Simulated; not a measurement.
```
CELL_PARAMETERS angstrom
-2.59475 4.49424 0.00000
5.18950 0.00000 0.00000
0.00000 0.00000 -14.01448
ATOMIC_POSITIONS crystal
Li 0.00000 0.00000 0.71840
Li 0.33333 0.66667 0.38507
Li 0.66667 0.33333 0.05173
Li 0.33333 0.66667 0.88507
Li 0.66667 0.33333 0.55173
Li 0.00000 0.00000 0.21840
Nb 0.00000 0.00000 0.99955
Nb 0.33333 0.66667 0.66621
Nb 0.66667 0.33333 0.33288
Nb 0.66667 0.33333 0.83288
Nb 0.00000 0.00000 0.49955
Nb 0.33333 0.66667 0.16621
O 0.34211 0.04719 0.93675
O 0.67544 0.71386 0.60341
O 0.00877 0.38052 0.27008
O 0.70508 0.65789 0.93675
O 0.03842 0.32456 0.60341
O 0.37175 0.99123 0.27008
O 0.95281 0.29492 0.93675
O 0.28614 0.96158 0.60341
O 0.61948 0.62825 0.27008
O 0.61948 0.99123 0.77008
O 0.95281 0.65789 0.43675
O 0.28614 0.32456 0.10341
O 0.00877 0.62825 0.77008
O 0.34211 0.29492 0.43675
O 0.67544 0.96158 0.10341
O 0.37175 0.38052 0.77008
O 0.70508 0.04719 0.43675
O 0.03842 0.71386 0.10341
```

Space group R3c.

Computed with an electronic-structure code, DFT PBE, scalar-relativistic, plane waves, PAW.

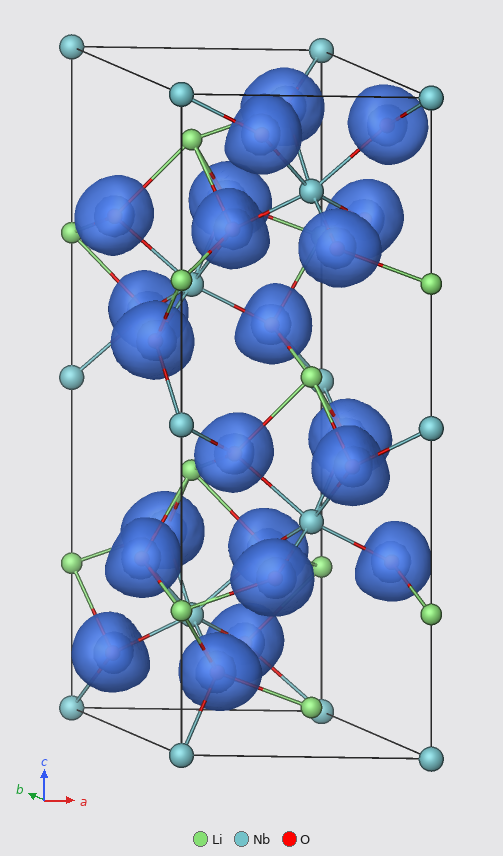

LiNbO₃. Isosurface of the electron localisation function at 0.75 (blue), seen at an oblique angle. Only the valence region is drawn (cores and ρ < 0.01 e/Å³ removed). Sticks mark near contacts.

In a PAW calculation such maps are meaningful between the atoms, not at the nuclei.

Where are the electrons localised?

Answer. The surface consists of 18 regions wrapped around O (the valence shell of each), counted in one cell of 30 atoms. Regions shared between cells count once. Profiles from the grid: Nb–O (1.88 Å): the ELF peaks at about 0.80 in the valence shell of O, 0.5 Å from its nucleus, and drops to about 0.30 between the two atoms; no localised pair shows between them. Li–O (2.08 Å): the ELF peaks at about 0.85 in the valence shell of O, 0.6 Å from its nucleus, and falls to about 0 next to Li (a largely ionic contact).

Does the calculation give a band gap?

Answer. It is gapped, with a Kohn–Sham gap of 3.6 eV at the computed k-points, an upper bound to the gap of this method.

Time and hardware: a run of the PBE cell relaxation behind this (10 atoms in its input) needed 40 s on 4 threads of Arm Neoverse V2, with a peak memory of 0.48 GiB. Command: `dft run input.yaml --threads 4 --pin off --max-ram 10240MiB --backend cpu --events-out ev --progress --plain --runs-dir out`. The host was shared, and the program was a development build.
